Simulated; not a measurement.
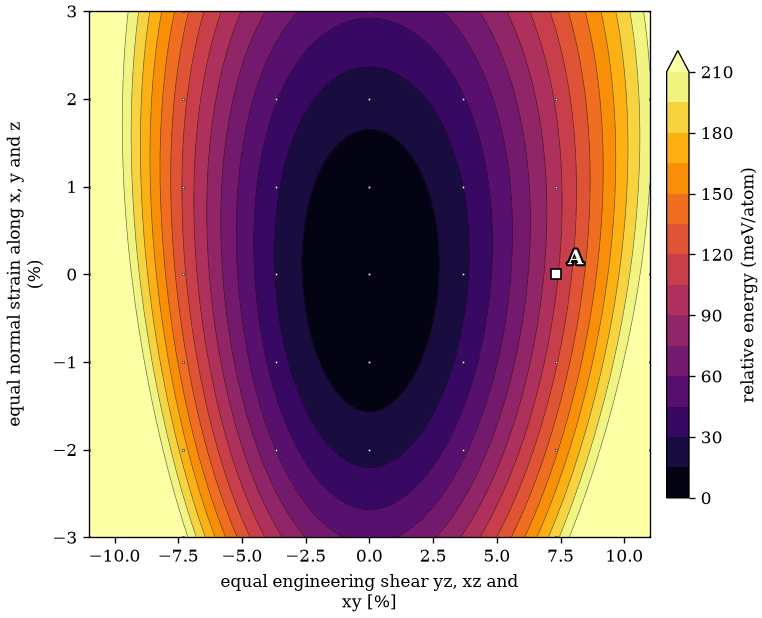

Al₃GaN₄ (P-43m, No. 215; 8 atoms in the cell). The energy is mapped over two homogeneous strains (x, y and z along the cube axes). First axis: equal engineering shear yz, xz and xy. Second axis: equal normal strain along x, y and z. Nothing is relaxed (fractional coordinates fixed). Grid: 7 × 7 points. Points are written as (first, second). Energies are in meV/atom, from the lowest grid point. These are results of DFT PBE, scalar-relativistic, plane waves, PAW, not measurements. Settings: cutoff 520 eV, k-mesh 6×6×6, gaussian smearing 0.05 eV, no spin polarisation.

The picture shows filled contours, dots at the grid points, one colour for all values above the top of the scale, the point A. Between grid points the surface is interpolated.

Q: Is A at rest? If not, where is it pushed?

A: A, at (7.3 %, 0 %), is not a stationary point. The computed force is 27 meV/atom for each 1 % towards smaller values of the first coordinate and 9.3 meV/atom for each 1 % towards larger values of the second coordinate.

Timing: the run behind this (8 atoms in its input) took 7.6 min of wall time on 2 threads of Intel Xeon at 2.5 GHz (Skylake/Cascade Lake). Launch command: `dft run input.yaml --threads 2 --pin off --max-ram 4096MiB --backend cpu --events-out ev --progress --plain --runs-dir out`. The host was shared, and the program was a development build.
